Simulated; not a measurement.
System: Ag, space group Im-3m (No. 229).

The given structure:
```xyz
1
Lattice="-1.6557 1.6557 1.6557 1.6557 -1.6557 1.6557 1.6557 1.6557 -1.6557" Properties=species:S:1:pos:R:3 pbc="T T T"
Ag    0.0000    0.0000    0.0000
```

How it was computed, with an electronic-structure code: plane-wave DFT, no spin polarisation; energies at scaled volumes of the given cell, shape and fractions fixed, counted from the fit's minimum, third-order Birch-Murnaghan fit. Level: r2SCAN.

```json
{"setting": "k mesh", "value": "11×11×11"}
{"setting": "occupations", "value": "Fermi–Dirac"}
{"setting": "smearing width", "value": "0.05 eV"}
{"setting": "potentials", "value": "built-in PAW"}
{"setting": "wave cutoff", "value": "500 eV"}
{"setting": "density cutoff", "value": "2000 eV"}
```

What does the calculation give for the energy and pressure against volume? The volume takes the values 17.06, 17.43, 17.79, 18.15, 18.52, 18.88, 19.24 Å³/atom.

A third-order Birch–Murnaghan fit gives V0 = 17.42 Å³/atom, B0 = 102 GPa and B′ = 5.7. The energy is 2.41 meV/atom at volume 17.06 Å³/atom and 48.69 meV/atom at 19.24 Å³/atom; the lowest computed point is at volume 17.43 Å³/atom (0.00 meV/atom), in a single well. The pressure falls from 2.23 GPa at volume 17.06 Å³/atom to −7.65 GPa at 19.24 Å³/atom, and changes sign near 17.42 Å³/atom.

```
volume (Å³/atom)  energy (meV/atom)  pressure (GPa)
           17.06               2.41            2.23
           17.43               0.00           -0.05
           17.79               2.40           -2.02
           18.15               8.97           -3.74
           18.52              19.20           -5.24
           18.88              32.57           -6.53
           19.24              48.69           -7.65
```

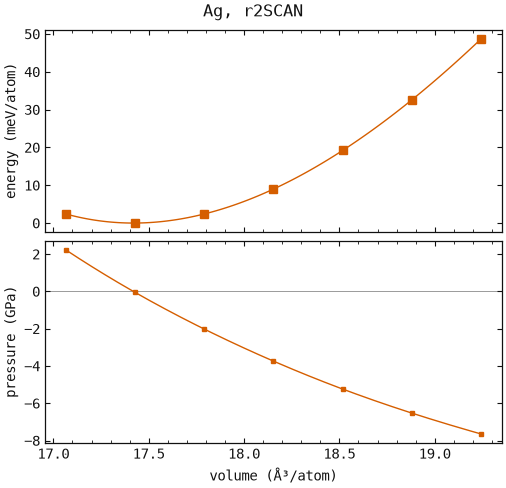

Time and hardware: a run of the r2SCAN equation of state behind this took 22 s of wall time on 2 threads of Intel Xeon at 2.5 GHz (Skylake/Cascade Lake). The host was shared, so the time is rough. The program was a development build.
